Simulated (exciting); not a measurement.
# AlPt: 7 runs along one coordinate

System: AlPt (2 atoms in the cell).
Method: Kohn-Sham DFT of a periodic cell, PBEsol, all-electron LAPW+lo, shipped species files, no spin polarisation (exciting sodium).

The 7 runs differ only in the geometry, by an even scaling of the cell at fixed fractional positions. The structure derives from a Materials Project entry.

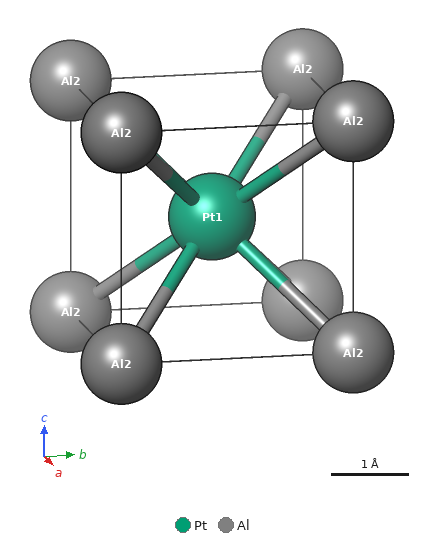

Figure 1. The structure of run 4 (ball-and-stick view of the cell of the calculation, seen slightly off an axis; atoms are numbered from 1 in the order of the input).

### Input of run 4
```
<input>
  <title>AlPt</title>
  <structure speciespath="./" tshift="false">
    <crystal scale="1">
      <basevect>5.842175241682 0.000000000000 0.000000000000</basevect>
      <basevect>0.000000000000 5.842175241682 0.000000000000</basevect>
      <basevect>0.000000000000 0.000000000000 5.842175241682</basevect>
    </crystal>
    <species speciesfile="Pt.xml" rmt="2.3">
      <atom coord="0.500000000000 0.500000000000 0.500000000000"/>
    </species>
    <species speciesfile="Al.xml" rmt="2">
      <atom coord="0.000000000000 0.000000000000 0.000000000000"/>
    </species>
  </structure>
  <groundstate do="fromscratch" ngridk="9 9 9" rgkmax="7.8" gmaxvr="14" lmaxapw="10" lmaxmat="10" lmaxvr="8" xctype="GGA_PBE_SOL" stype="Fermi Dirac" swidth="0.00183747" nempty="14" ValenceRelativity="iora*" epsengy="1e-05" epspot="1e-05" maxscl="60" tforce="true" outputlevel="normal"/>
</input>
```

Command:
```bash
OMP_NUM_THREADS=1 exciting_smp
```

Run 6 has the same physical settings and fractional positions; its lattice vectors (Å) are:
```
   3.132229    0.000000    0.000000
   0.000000    3.132229    0.000000
   0.000000    0.000000    3.132229
```

### Results, with one run withheld

```csv
run,volume per atom (Å³),"free energy per atom, from the lowest run given (meV)"
1,13.888,9.71
2,14.183,2.23
3,14.478,0.00
4,14.774,6.98
5,15.069,20.36
6,15.365,?
7,15.660,62.28
```

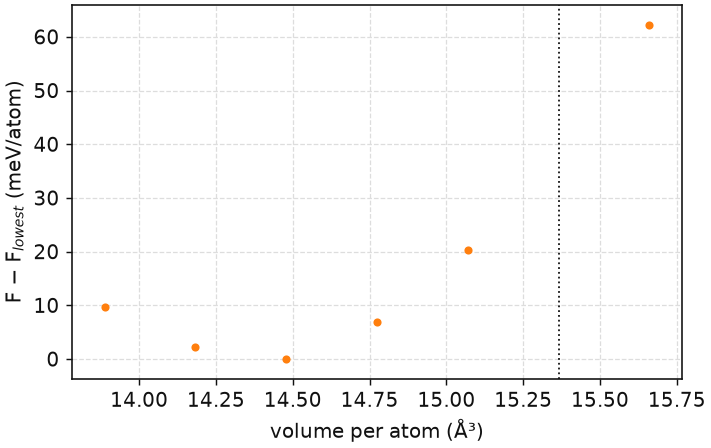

Figure 2. Free energy per atom of the runs given; the dotted line marks run 6.

Fit the runs given and predict run 6.

A cubic polynomial in V^(−2/3) (the Birch–Murnaghan form), fitted to the 6 runs given, misses them by at most 0.82 meV per atom. With x = V^(−2/3) − 0.16697 Å⁻², it reads F = 3.8016 − 3187.3 x + 6.8601e+05 x² + 1.7582e+05 x³ (meV per atom). At run 6 it gives 38.59 meV per atom, and the run itself gives 39.33. The fit has its minimum at 14.357 Å³ per atom, where V d²F/dV² gives 195 GPa: the bulk modulus at this level, since symmetry fixes the shape and the positions.

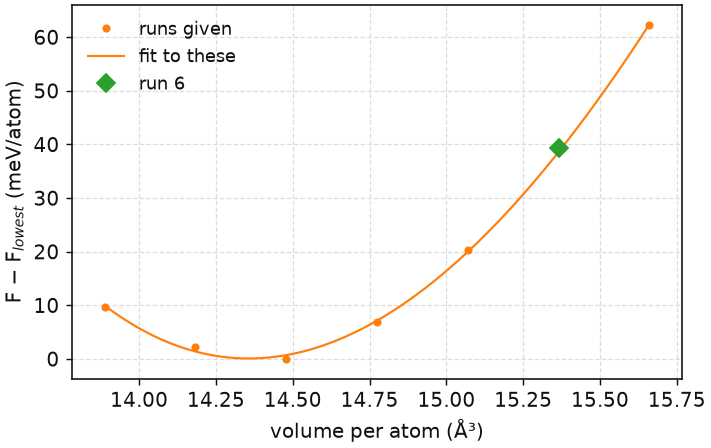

Figure 3. The fit and the withheld run.

### Some lines of the output (run 6)
```
[...]
 Fermi energy                               :         0.38824445
 DOS at Fermi energy (states/Ha/cell)       :        23.17682911
 Absolute change in total energy   (target) :  0.122489E-02  ( 0.100000E-04)
 Total energy                               :    -18683.98517630
 DOS at Fermi energy (states/Ha/cell)       :        23.17684182
 Absolute change in total energy   (target) :  0.479670E-04  ( 0.100000E-04)
 Total energy                               :    -18683.98517762
 DOS at Fermi energy (states/Ha/cell)       :        23.17680051
 Absolute change in total energy   (target) :  0.132194E-05  ( 0.100000E-04)
 Total energy                               :    -18683.98517233
 DOS at Fermi energy (states/Ha/cell)       :        23.17681663
 Absolute change in total energy   (target) :  0.528954E-05  ( 0.100000E-04)
 Total energy                               :    -18683.98517216
 DOS at Fermi energy (states/Ha/cell)       :        23.17681851
```

Notes: Spin–orbit coupling is left out, which matters for Pt.

Wall times with 2 atoms in the input: PBEsol equation of state (6 runs), 58 to 93 s each; PBEsol single point, 67 s. They ran on one thread of Arm Neoverse V2. Each time covers all that its run computed. The hosts were shared, so the times are rough.
